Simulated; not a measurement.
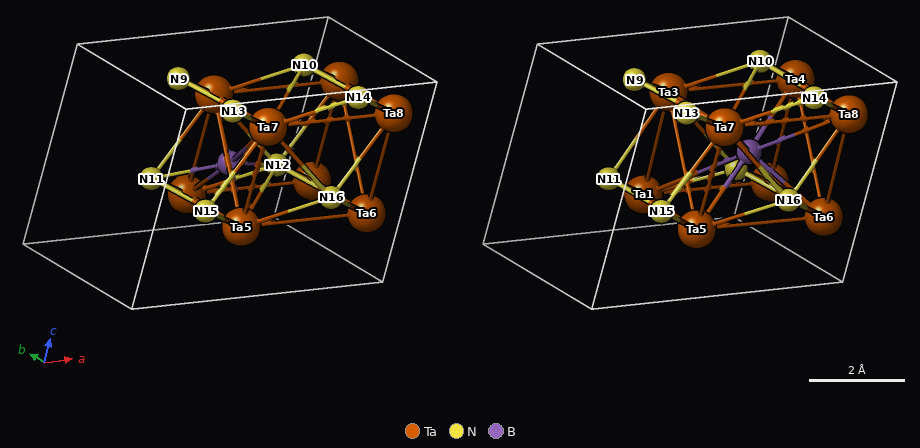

Two geometries of a defect cell of composition Ta8BN8, drawn at one scale. One is the start of a relaxation, the other its converged end. The picture is a ball-and-stick view of the cell of the calculation (origin shifted), seen slightly off an axis.

The calculation used DFT PBE, scalar-relativistic, plane waves, PAW. Set-up: plane-wave cutoff 420 eV; k-point mesh 4 × 5 × 5; occupations gaussian; smearing width 0.1 eV; mesh shifted by (0.5, 0, 0); no spin polarisation; atoms relaxed in a fixed cell; force threshold 0.02 eV/Å; at most 60 steps.

**Which one is relaxed?**

The right one is the relaxed one. Case: B interstitial, charge +0, atoms relaxed. The largest move is that of the B atom, 1.28 Å roughly along [3 −1 0]. Largest moves by element: B 1.28 Å, N 0.36 Å, Ta 0.15 Å. The cell stays as it was. Among the contacts that change: B–N 1.708 → 3.046 Å, B–Ta 3.936 → 2.747 Å, B–Ta 3.127 → 2.140 Å, B–Ta 2.290 → 3.076 Å. New near contacts form, among them: B–Ta (3.12 → 2.14 Å), B–Ta (3.13 → 2.14 Å). Bond angles that change, for instance: Ta–B–Ta 156.0° → 91.2°, Ta–B–Ta 172.9° → 120.9°, Ta–B–N 117.4° → 157.3°. After 16 accepted moves (19 points after the start) the energy has fallen by 13.187 eV per cell of the calculation. Largest force component: 27 eV/Å at the start, 0.012 eV/Å at the end. The line search rejected the trial steps at points 10, 15 of the run, counted from 0. 1 step only repeated the SCF at the same geometry.

Limits of the set-up: the cell has an odd number of electrons but was run without spin polarisation; the periodic images lie only 5.8 Å apart, so the values are limited by the cell's size.

Cost: the PBE relaxation behind this (17 atoms in its input) took 6.4 min (wall time) on 4 threads of virtual AMD Turin (Zen 5), with a peak memory of 1.1 GiB. Launch command: `dft run input.yaml --threads 4 --pin off --max-ram 10240MiB --backend cpu --events-out ev --progress --plain --runs-dir out`. The host was shared, and the program was a development build.
